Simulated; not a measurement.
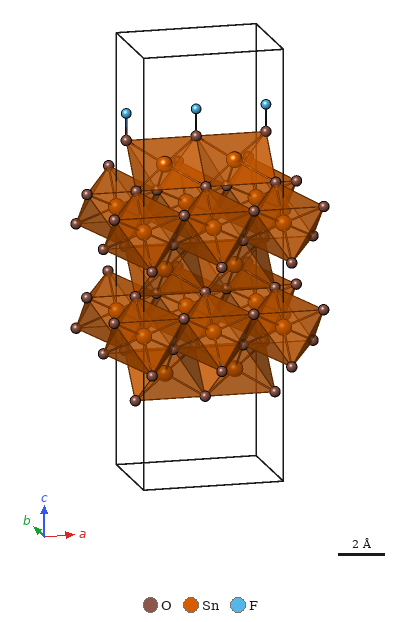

Fig. 1: The structure as given in the input (polyhedral view of the 2 × 1 repeat of the cell, with the vacuum cut short, seen slightly off an axis; polyhedra are completed across the faces of the cell). An atom can appear more than once, as a periodic image.

# Sn5O10F: geometry relaxation (part 1 of 4)

- system: Sn5O10F (slab, 16 atoms in the cell)
- method: DFT r2SCAN, scalar-relativistic, plane waves, PAW, spin-polarised

The structure derives from an entry of the Crystallography Open Database. The input holds or restrains some coordinates. It belongs to a series of runs on one base structure; here: F put at a top O site. Figures and captions count atoms from 1; the log counts them from 0 in places.

The program's output
```
Engine: dft, x86_64-unknown-linux-gnu
Pseudopotentials: kind: paw
Pseudopotential: O, paw, valence charge 6, recommended cutoff 500 eV (meta_gga), O.paw
Pseudopotential: Sn, paw, valence charge 14, recommended cutoff 500 eV (meta_gga), Sn.paw
Pseudopotential: F, paw, valence charge 7, recommended cutoff 500 eV (meta_gga), F.paw
Functional definition: r2SCAN
  parameter k0 = 0.174
  parameter k1 = 0.065
  parameter a1 = 4.9479
  exchange = r2scan_x(k0 = k0, k1 = k1, a1 = a1)
  correlation = r2scan_c
Crystal: 16 atoms, lattice volume = 462.674 Å³
Basis set: ecut = 500 eV, 11833 PW (Γ), exchange–correlation on 96×144×900 points (64 copies of the dense FFT grid, shifted against one another)
Bands: 85, of which v1, the nominal top of the filled ones, is band 69 counted from 1 (68 counted from 0)
Symmetry: 2 space group operations
k-points: 20 of 48 (time reversal used)
Non-local potential: O, projectors of the file, l = 0: 2, l = 1: 2, l = 2: 1
Non-local potential: Sn, projectors of the file, l = 0: 2, l = 1: 2, l = 2: 2, l = 3: 2
Non-local potential: F, projectors of the file, l = 0: 2, l = 1: 2, l = 2: 1
PAW form: soft (Blöchl's): semilocal exchange-correlation on the pseudo side does not see the compensation charge
PAW frozen core: O, regenerated for the run's functional (the file was generated under x = pbe(κ = 0.804, μ = 0.2195149727645171), c = pbe(β = 0.06672455060314922))
PAW frozen core: Sn, regenerated for the run's functional (the file was generated under x = pbe(κ = 0.804, μ = 0.2195149727645171), c = pbe(β = 0.06672455060314922))
PAW frozen core: F, regenerated for the run's functional (the file was generated under x = pbe(κ = 0.804, μ = 0.2195149727645171), c = pbe(β = 0.06672455060314922))
PAW one-centre angular grid: O, 302 points (default); XC on 160 Gauss nodes
PAW one-centre angular grid: Sn, 590 points (default); XC on 249 of its mesh's 2787 points in the sphere
PAW one-centre angular grid: F, 302 points (default); XC on 160 Gauss nodes
Initial density: superposition of atomic densities (neutral atoms: chi_scale 0, normalization atom)
Starting moments: Σ|m| = 1 μB on 1 of 16 sites
Initial wavefunctions: pseudopotential atomic-orbital guess
Functional: x = r2scan, c = r2scan; τ floored in thin density (d = 2e-4 eV/Å³)
SCF iter   1: F=—  HF=-36695.257004 eV  |F-HF|=—  |Δ(HF+E_count)|=         —  Δρ=5.73e-2 (↑5.65e-2 ↓5.73e-2)  dr2=6.40e1  dr2_τ=1.11e0  dr2_m=1.03e0  M=0.025 μB ∫|m|=0.190 μB  β_m=0.30  ethr=3.10e-3  p=0.000 e·Å  D=7.65e-7 V/Å  ΔV_dip=-0.00 eV  dr2_dipole=6.70e0  V_vac-E_F(+/−)=6.16/6.16 eV  ⟨swp⟩=6.8  Hψ=15055  notcnv=0  defer=61
efield: sawtooth ramp at fractional position 0.9698 (placed from the atoms, in the widest stretch of the axis that holds none; the zero of the levels goes with the place), width 0.0400; the density the first Hamiltonian is built on has a dipole p = 0.000 e·Å; the dipole correction subtracts the counter field D = 7.65e-7 V/Å, which shifts the + side's vacuum level by -0.00 eV against the − side's; the planar-averaged density in the ramp window peaks in size at 9.9e-7 e/Å³
preconditioner: auto → LDOS  [metal: Δε(μ)=0.027 eV  Ē_g=19.854 eV  σ=0.050 eV  W_gap=0.29  n_scr=76 (ndim 8)  ℏωp=20.1 eV  f_vac=0.543  D(μ)=1.80/eV (n_scr^D=8)]
spin=Collinear: LDOS preconditioning applied to the charge; magnetization (m = ρ↑ − ρ↓) channel mixes plain (no charge-response kernel on spin).
SCF iter   2: F=—  HF=-36684.506731 eV  |F-HF|=—  |Δ(HF+E_count)|=    1.08e1  Δρ=3.20e-2 (↑3.16e-2 ↓3.20e-2)  dr2=2.11e1  dr2_τ=1.41e-1  dr2_m=5.52e-1  M=0.023 μB ∫|m|=0.159 μB  β_m=0.30  ethr=3.10e-3  p=0.098 e·Å  D=3.83e-2 V/Å  ΔV_dip=-1.16 eV  dr2_dipole=3.02e0  V_vac-E_F(+/−)=4.99/6.15 eV  ⟨swp⟩=3.1  Hψ=7076  notcnv=0  defer=427  κ⁻¹=1.0e0(r=1)
preconditioner: auto → Resta (q_TF=auto, 2.227 Å⁻¹)  ε∞=2.0  [insulator: Δε(μ)=0.097 eV  Ē_g=19.699 eV  σ=0.050 eV  W_gap=0.68  n_scr=76 (ndim 8)  ℏωp=20.1 eV  f_vac=0.547  D(μ)=1.85/eV (n_scr^D=8)  ε∞_Penn≈2.0  vacuum switching on, ρ_ref=2.8e-2 e/Å³]
spin=Collinear: Resta preconditioning applied to the charge; magnetization (m = ρ↑ − ρ↓) channel mixes plain (no charge-response kernel on spin).
SCF iter   3: F=—  HF=-36681.606861 eV  |F-HF|=—  |Δ(HF+E_count)|=    2.90e0  Δρ=1.61e-2 (↑1.57e-2 ↓1.61e-2)  dr2=6.71e0  dr2_τ=1.43e-1  dr2_m=2.96e-1  M=0.001 μB ∫|m|=0.134 μB  β_m=0.30  ethr=3.10e-3  p=0.496 e·Å  D=1.94e-1 V/Å  ΔV_dip=-5.89 eV  dr2_dipole=3.43e0  V_vac-E_F(+/−)=2.46/8.35 eV  ⟨swp⟩=4.5  Hψ=7716  notcnv=0  defer=359  κ⁻¹=7.9e-2(r=2)
SCF iter   4: F=—  HF=-36681.472905 eV  |F-HF|=—  |Δ(HF+E_count)|=   1.34e-1  Δρ=1.22e-2 (↑1.20e-2 ↓1.22e-2)  dr2=1.19e0  dr2_τ=2.63e-2  dr2_m=1.62e-1  M=0.013 μB ∫|m|=0.105 μB  β_m=0.30  ethr=3.10e-3  p=0.233 e·Å  D=9.11e-2 V/Å  ΔV_dip=-2.77 eV  dr2_dipole=9.13e-2  V_vac-E_F(+/−)=3.16/5.92 eV  ⟨swp⟩=2.6  Hψ=4222  notcnv=0  defer=406  κ⁻¹=6.0e-3(r=3)
SCF iter   5: F=—  HF=-36681.440150 eV  |F-HF|=—  |Δ(HF+E_count)|=   3.28e-2  Δρ=6.43e-3 (↑6.43e-3 ↓6.36e-3)  dr2=1.68e-1  dr2_τ=5.85e-3  dr2_m=8.90e-2  M=0.007 μB ∫|m|=0.086 μB  β_m=0.30  ethr=8.67e-4  p=0.241 e·Å  D=9.41e-2 V/Å  ΔV_dip=-2.86 eV  dr2_dipole=2.33e-5  V_vac-E_F(+/−)=3.07/5.93 eV  ⟨swp⟩=2.9  Hψ=4646  notcnv=0  defer=382  κ⁻¹=1.0e-3(r=4)
SCF iter   6: F=—  HF=-36681.479810 eV  |F-HF|=—  |Δ(HF+E_count)|=   3.97e-2  Δρ=3.83e-3 (↑3.83e-3 ↓3.54e-3)  dr2=1.62e-2  dr2_τ=1.51e-3  dr2_m=5.04e-2  M=0.005 μB ∫|m|=0.067 μB  β_m=0.30  ethr=1.22e-4  p=0.231 e·Å  D=9.03e-2 V/Å  ΔV_dip=-2.74 eV  dr2_dipole=2.14e-4  V_vac-E_F(+/−)=3.10/5.84 eV  ⟨swp⟩=2.4  Hψ=4916  notcnv=0  defer=382  κ⁻¹=1.9e-4(r=5)
SCF iter   7: F=—  HF=-36681.493087 eV  |F-HF|=—  |Δ(HF+E_count)|=   1.33e-2  Δρ=2.67e-3 (↑2.67e-3 ↓2.63e-3)  dr2=2.79e-3  dr2_τ=7.72e-4  dr2_m=2.86e-2  M=0.003 μB ∫|m|=0.055 μB  β_m=0.30  ethr=1.18e-5  p=0.237 e·Å  D=9.26e-2 V/Å  ΔV_dip=-2.81 eV  dr2_dipole=1.78e-5  V_vac-E_F(+/−)=3.09/5.91 eV  ⟨swp⟩=2.0  Hψ=5767  notcnv=0  defer=382  κ⁻¹=6.2e-5(r=6)
SCF iter   8: F=—  HF=-36681.499305 eV  |F-HF|=—  |Δ(HF+E_count)|=   6.22e-3  Δρ=2.01e-3 (↑2.01e-3 ↓1.99e-3)  dr2=7.98e-4  dr2_τ=4.20e-4  dr2_m=1.65e-2  M=0.002 μB ∫|m|=0.044 μB  β_m=0.31  ethr=2.04e-6  p=0.237 e·Å  D=9.27e-2 V/Å  ΔV_dip=-2.81 eV  dr2_dipole=1.13e-5  V_vac-E_F(+/−)=3.10/5.91 eV  ⟨swp⟩=2.0  Hψ=6050  notcnv=0  defer=382
Mixer restart at iter 8: flushing history
spin-set hold released at iteration 8 (site moments contracting): the magnetisation degrees of freedom join the quasi-Newton model from the next iteration; the mixer history was flushed
SCF iter   9: F=—  HF=-36681.502684 eV  |F-HF|=—  |Δ(HF+E_count)|=   3.38e-3  Δρ=1.51e-3 (↑1.51e-3 ↓1.51e-3)  dr2=3.86e-4  dr2_τ=2.45e-4  dr2_m=9.47e-3  M=0.001 μB ∫|m|=0.036 μB  β_m=0.35  ethr=5.83e-7  p=0.238 e·Å  D=9.32e-2 V/Å  ΔV_dip=-2.83 eV  dr2_dipole=7.10e-10  V_vac-E_F(+/−)=3.09/5.92 eV  ⟨swp⟩=2.0  Hψ=6003  notcnv=0  defer=382  κ⁻¹=1.0e0(r=1)
SCF iter  10: F=—  HF=-36681.507396 eV  |F-HF|=—  |Δ(HF+E_count)|=   4.71e-3  Δρ=2.12e-4 (↑2.08e-4 ↓2.12e-4)  dr2=3.50e-5  dr2_τ=4.49e-6  dr2_m=1.75e-4  M=-0.002 μB ∫|m|=0.011 μB  β_m=0.37  ethr=2.82e-7  p=0.238 e·Å  D=9.32e-2 V/Å  ΔV_dip=-2.83 eV  dr2_dipole=3.94e-7  V_vac-E_F(+/−)=3.09/5.93 eV  ⟨swp⟩=3.4  Hψ=7996  notcnv=0  defer=382  κ⁻¹=3.3e-3(r=2)
SCF iter  11: F=—  HF=-36681.507535 eV  |F-HF|=—  |Δ(HF+E_count)|=   1.39e-4  Δρ=1.27e-4 (↑1.27e-4 ↓1.27e-4)  dr2=9.20e-6  dr2_τ=1.25e-6  dr2_m=6.34e-5  M=-0.003 μB ∫|m|=0.008 μB  β_m=0.87  ethr=1.64e-8  p=0.238 e·Å  D=9.31e-2 V/Å  ΔV_dip=-2.83 eV  dr2_dipole=9.19e-9  V_vac-E_F(+/−)=3.09/5.92 eV  ⟨swp⟩=30.4  Hψ=45138  notcnv=0  κ⁻¹=1.6e-3(r=3)
SCF iter  12: F=—  HF=-36681.507625 eV  |F-HF|=—  |Δ(HF+E_count)|=   9.00e-5  Δρ=2.02e-5 (↑2.02e-5 ↓2.00e-5)  dr2=8.56e-7  dr2_τ=8.61e-8  dr2_m=1.35e-6  M=-0.003 μB ∫|m|=0.005 μB  β_m=1.20  ethr=6.71e-9  p=0.238 e·Å  D=9.31e-2 V/Å  ΔV_dip=-2.83 eV  dr2_dipole=4.84e-9  V_vac-E_F(+/−)=3.09/5.92 eV  ⟨swp⟩=19.1  Hψ=38804  notcnv=0  κ⁻¹=3.8e-4(r=4)
SCF iter  13: F=—  HF=-36681.507631 eV  |F-HF|=—  |Δ(HF+E_count)|=   5.49e-6  Δρ=6.60e-6 (↑6.37e-6 ↓6.60e-6)  dr2=2.20e-7  dr2_τ=1.24e-8  dr2_m=4.36e-8  M=-0.004 μB ∫|m|=0.005 μB  β_m=1.20  ethr=6.25e-10  p=0.238 e·Å  D=9.31e-2 V/Å  ΔV_dip=-2.83 eV  dr2_dipole=5.59e-10  V_vac-E_F(+/−)=3.09/5.92 eV  ⟨swp⟩=15.2  Hψ=30309  notcnv=0  κ⁻¹=2.1e-5(r=5)
SCF iter  14: F=—  HF=-36681.507634 eV  |F-HF|=—  |Δ(HF+E_count)|=   2.97e-6  Δρ=4.91e-6 (↑4.64e-6 ↓4.91e-6)  dr2=7.40e-8  dr2_τ=7.12e-9  dr2_m=5.03e-8  M=-0.005 μB ∫|m|=0.005 μB  β_m=1.20  ethr=1.61e-10  p=0.238 e·Å  D=9.31e-2 V/Å  ΔV_dip=-2.83 eV  dr2_dipole=6.02e-11  V_vac-E_F(+/−)=3.09/5.92 eV  ⟨swp⟩=14.3  Hψ=28428  notcnv=0  κ⁻¹=3.6e-6(r=6)
SCF iter  15: F=—  HF=-36681.507636 eV  |F-HF|=—  |Δ(HF+E_count)|=   2.08e-6  Δρ=4.30e-6 (↑4.14e-6 ↓4.30e-6)  dr2=1.34e-8  dr2_τ=5.21e-9  dr2_m=6.79e-8  M=-0.006 μB ∫|m|=0.007 μB  β_m=1.20  ethr=5.40e-11  p=0.238 e·Å  D=9.31e-2 V/Å  ΔV_dip=-2.83 eV  dr2_dipole=1.94e-11  V_vac-E_F(+/−)=3.09/5.92 eV  ⟨swp⟩=15.2  Hψ=28797  notcnv=0  κ⁻¹=7.6e-7(r=7)
SCF iter  16: F=—  HF=-36681.507636 eV  |F-HF|=—  |Δ(HF+E_count)|=   6.52e-7  Δρ=4.61e-6 (↑4.48e-6 ↓4.61e-6)  dr2=5.04e-9  dr2_τ=5.86e-9  dr2_m=8.48e-8  M=-0.007 μB ∫|m|=0.008 μB  β_m=1.20  ethr=9.76e-12  p=0.238 e·Å  D=9.31e-2 V/Å  ΔV_dip=-2.83 eV  dr2_dipole=5.75e-12  V_vac-E_F(+/−)=3.09/5.92 eV  ⟨swp⟩=13.4  Hψ=26865  notcnv=0  κ⁻¹=1.0e-2(r=7)
SCF iter  17: F=—  HF=-36681.507643 eV  |F-HF|=—  |Δ(HF+E_count)|=   6.67e-6  Δρ=9.09e-6 (↑9.04e-6 ↓9.09e-6)  dr2=3.35e-7  dr2_τ=5.61e-8  dr2_m=2.58e-7  M=-0.015 μB ∫|m|=0.017 μB  β_m=1.20  ethr=3.68e-12  p=0.238 e·Å  D=9.31e-2 V/Å  ΔV_dip=-2.83 eV  dr2_dipole=2.03e-8  V_vac-E_F(+/−)=3.09/5.92 eV  ⟨swp⟩=17.0  Hψ=34676  notcnv=0  κ⁻¹=1.3e-2(r=7)
SCF iter  18: F=—  HF=-36681.507649 eV  |F-HF|=—  |Δ(HF+E_count)|=   6.22e-6  Δρ=1.00e-5 (↑1.00e-5 ↓9.50e-6)  dr2=3.54e-7  dr2_τ=1.27e-7  dr2_m=3.63e-7  M=-0.021 μB ∫|m|=0.023 μB  β_m=1.20  ethr=3.68e-12  p=0.238 e·Å  D=9.30e-2 V/Å  ΔV_dip=-2.82 eV  dr2_dipole=1.58e-7  V_vac-E_F(+/−)=3.09/5.92 eV  ⟨swp⟩=15.6  Hψ=32454  notcnv=0  κ⁻¹=7.6e-3(r=7)
SCF iter  19: F=—  HF=-36681.507656 eV  |F-HF|=—  |Δ(HF+E_count)|=   6.85e-6  Δρ=1.21e-5 (↑1.20e-5 ↓1.21e-5)  dr2=1.56e-6  dr2_τ=5.42e-7  dr2_m=4.14e-7  M=-0.033 μB ∫|m|=0.037 μB  β_m=1.20  ethr=3.68e-12  p=0.238 e·Å  D=9.29e-2 V/Å  ΔV_dip=-2.82 eV  dr2_dipole=6.57e-7  V_vac-E_F(+/−)=3.09/5.91 eV  ⟨swp⟩=18.4  Hψ=38273  notcnv=0
Mixer restart at iter 19: flushing history
SCF iter  20: F=—  HF=-36681.507659 eV  |F-HF|=—  |Δ(HF+E_count)|=   2.78e-6  Δρ=5.16e-6 (↑5.16e-6 ↓4.99e-6)  dr2=1.03e-7  dr2_τ=8.37e-9  dr2_m=5.31e-8  M=-0.032 μB ∫|m|=0.037 μB  β_m=1.20  ethr=3.68e-12  p=0.238 e·Å  D=9.31e-2 V/Å  ΔV_dip=-2.83 eV  dr2_dipole=4.69e-10  V_vac-E_F(+/−)=3.09/5.91 eV  ⟨swp⟩=14.4  Hψ=29798  notcnv=0  κ⁻¹=1.0e0(r=1)
SCF iter  21: F=-36681.507660 eV  HF=-36681.507660 eV  |F-HF|=3.35e-7  |Δ(HF+E_count)|=   7.96e-7  Δρ=3.41e-6 (↑3.41e-6 ↓3.18e-6)  dr2=4.09e-8  dr2_τ=2.26e-9  dr2_m=2.26e-8  M=-0.032 μB ∫|m|=0.036 μB  ethr=3.68e-12  p=0.238 e·Å  D=9.31e-2 V/Å  ΔV_dip=-2.83 eV  dr2_dipole=3.06e-11  V_vac-E_F(+/−)=3.09/5.91 eV  ⟨swp⟩=13.6  Hψ=26592  notcnv=0
at 3 of the mixer's solves, the last at iteration 18, it left a direction of its history that read negative out of its fit and stepped the other way along it
SCF 1 converged in 21 iterations: F = -36681.507660 eV  dr2 = 4.09e-8
  greatest PAW one-centre occupation: 0.996 electrons in one spin orbital (limit 2), on the Sn atom at site 13 (counted from 0), in its partial waves of l = 2
relax step   1: F+E_penalty+E_count = -36681.50765989 eV  Δ(F+E_penalty+E_count) = +0.000e0 eV  max|allowed force component| = 1.049e1 eV/Å  Δτ_max = 0.0000 Å  (21 SCF iters, dr2 threshold 2.25e-5 eV, accepted)
Initial density: handed on by an earlier stage of this run
Starting moments: Σ|m| = 1 μB on 1 of 16 sites; this step starts from the density that it was given
Initial wavefunctions: those handed on with the density
iter 1 solved again at ethr=9.39e-4 eV; its pass at ethr=3.10e-3 eV (dr2=1.29e0 eV) is discarded
```

Time and hardware: the r2SCAN relaxation behind this (16 atoms in its input) needed 55 min of wall time on 4 threads of Intel Xeon Platinum 8259CL (Skylake/Cascade Lake), with a peak memory of 3.3 GiB. Command: `dft run input.yaml --threads 4 --pin off --max-ram 10240MiB --backend cpu --events-out ev --progress --plain --runs-dir out`. The host was shared, so the time is rough. The program was a development build.
